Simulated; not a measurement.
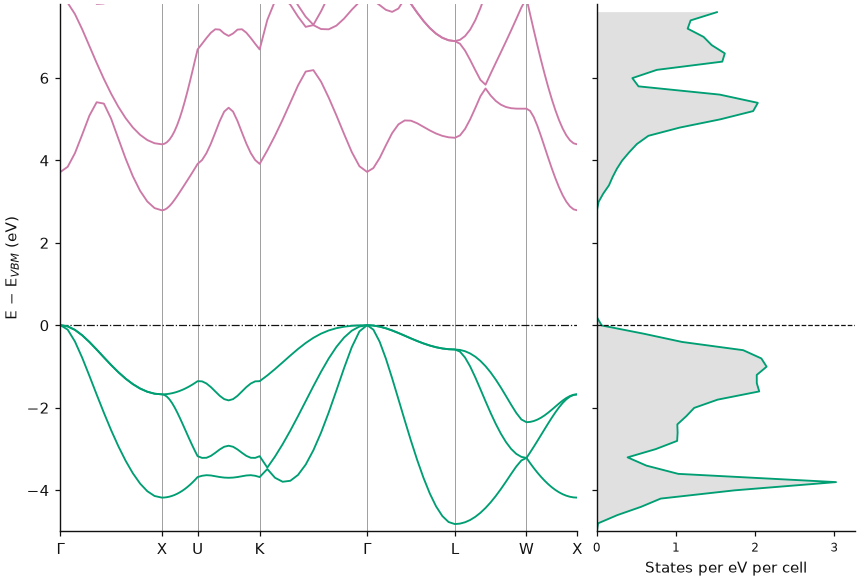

Band structure and density of states. Energies are counted from the top of the valence band. The path runs straight from each named point to the next.

> Which of these calculations gave it?
A. TaN, space group P-6m2 (No. 187), 2 atoms in the cell, equal xx and yy strain of −2 %; LDA
B. MgS, space group Fm-3m, 2 atoms in the cell; PBE
C. ZrO2, space group P4_2/nmc, 6 atoms in the cell, equal xx and yy strain of +1 %; PBEsol
D. MgSe, space group P6_3mc, 4 atoms in the cell, zz strain of −2 %; PBE

B. A semiconductor. The gap along this path is 2.79 eV and indirect, from the valence-band top at Γ to the conduction-band bottom at X; the smallest direct gap is 3.72 eV, at Γ. Three bands meet at the valence-band top at Γ: it is triply degenerate (spin aside). The top valence band spans 2.4 eV and the lowest conduction band 3.4 eV. A face-centred cubic lattice: the path Γ–X–U–K–Γ–L–W–X runs through the special points of its Brillouin zone.

Level of theory: DFT, PBE, all-electron LAPW, scalar-relativistic, no spin polarisation, 8×8×8 k mesh.

Timing: 4 timed runs behind this (inputs of 2 to 6 atoms) took 6.5 to 67 s of wall time each, on 1 to 2 threads of various Arm Neoverse and Intel Xeon processors. The hosts were shared, so the times are rough. The program was a development build.
